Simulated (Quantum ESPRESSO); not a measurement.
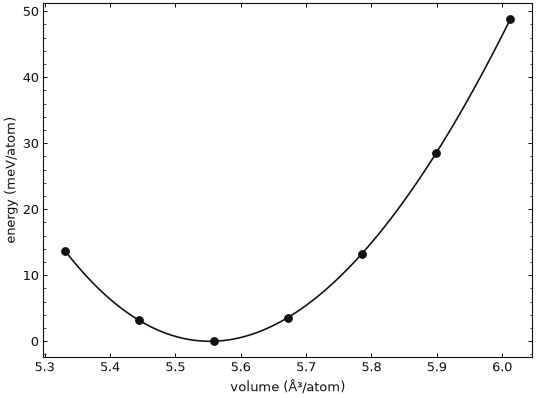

The figure shows the energy against volume.

Calculation (Quantum ESPRESSO 7.5): plane-wave DFT, no spin polarisation; energies at scaled volumes of the given cell, shape and fractions fixed, counted from the fit's minimum, third-order Birch-Murnaghan fit. Level: LDA.

**For which of these solids was it computed?**
A. SnSe, Pnma (No. 62)
B. BaS, Fm-3m (No. 225)
C. Ag, Fm-3m (No. 225)
D. C, P6_3/mmc (No. 194)

D, C: energy from 0.01 meV/atom to 48.75 meV/atom, V0 5.553 Å³/atom, B0 466 GPa. The others give: BaS, energy from 0.29 meV/atom to 50.93 meV/atom, V0 31.04 Å³/atom, B0 50.5 GPa; Ag, energy from −0.01 meV/atom to 87.57 meV/atom, V0 16.03 Å³/atom, B0 141 GPa; SnSe, energy from 0.03 meV/atom to 40.52 meV/atom, V0 25.69 Å³/atom, B0 59.3 GPa.

For Ag, limits of the calculation: the fit and the printed pressures may not fully agree, or the minimum may lie near the end of the range.

For BaS, limits of the calculation: this release of the barium file is off.

For C, limits of the calculation: the atomic fractions, and in a volume scan the shape, are frozen while scaling, which makes layered, chain and framework solids too stiff.

For SnSe, limits of the calculation: the atomic fractions, and in a volume scan the shape, are frozen while scaling, which makes layered, chain and framework solids too stiff.

Time and hardware: 4 timed runs behind this (LDA equation of state) needed 42 s to 14 min of wall time each, on one thread of Arm Neoverse V1 or Arm Neoverse V2. Launch command: `OMP_NUM_THREADS=1 pw.x -in pw.in > pw.out`. The hosts were shared with other jobs.
